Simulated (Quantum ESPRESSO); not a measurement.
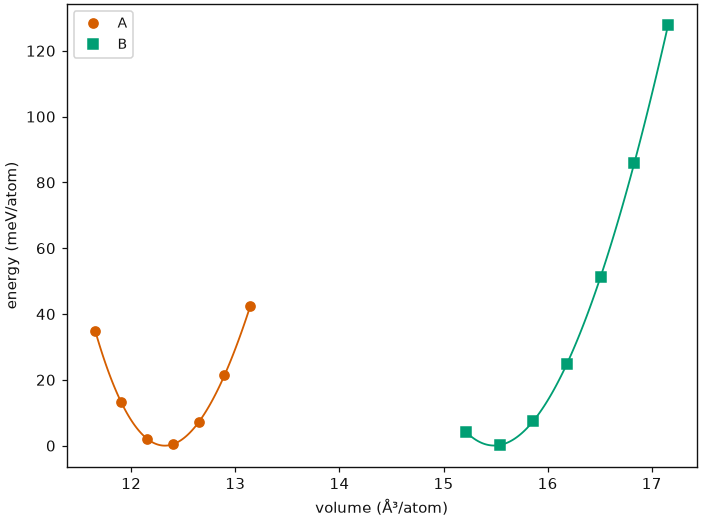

The figure compares two calculations of the energy against volume, each curve from its own zero. The first is for SiRu, space group Pm-3m (No. 221).

The cell holds 2 atoms.

How it was computed, with Quantum ESPRESSO 7.5: plane-wave DFT, no spin polarisation; energies at scaled volumes of the given cell, shape and fractions fixed, counted from the fit's minimum, third-order Birch-Murnaghan fit. Level: PBEsol.

k mesh 9×9×9; occupations Fermi–Dirac; smearing width 0.05 eV; potentials GBRV 1.5 PBEsol; wave cutoff 612.3 eV; density cutoff 4898 eV.

In the second, Si is replaced by Ta on all its sites, which gives TaRu in the same structure. The second calculation uses wave cutoff 761.919 eV and k mesh 8×8×8.

Which of A and B is the second calculation, and what did the change do?

Answer. B. The equilibrium volume rises from 12.32 to 15.49 Å³/atom (+26 %) and the bulk modulus falls from 279 to 273 GPa (−2.2 %).

V0 and the bulk modulus come from third-order Birch–Murnaghan fits.

Of two timed runs behind this (PBEsol equation of state; inputs of 2 atoms), the shorter needed 32 s of wall time and the longer 98 s, on 2 MPI ranks of Arm Neoverse V2 or Intel Xeon 6975P-C (Granite Rapids). Launch command: `OMP_NUM_THREADS=1 mpirun -n 2 pw.x -nk 2 -in pw.in > pw.out`. The hosts were shared, so the times are rough.
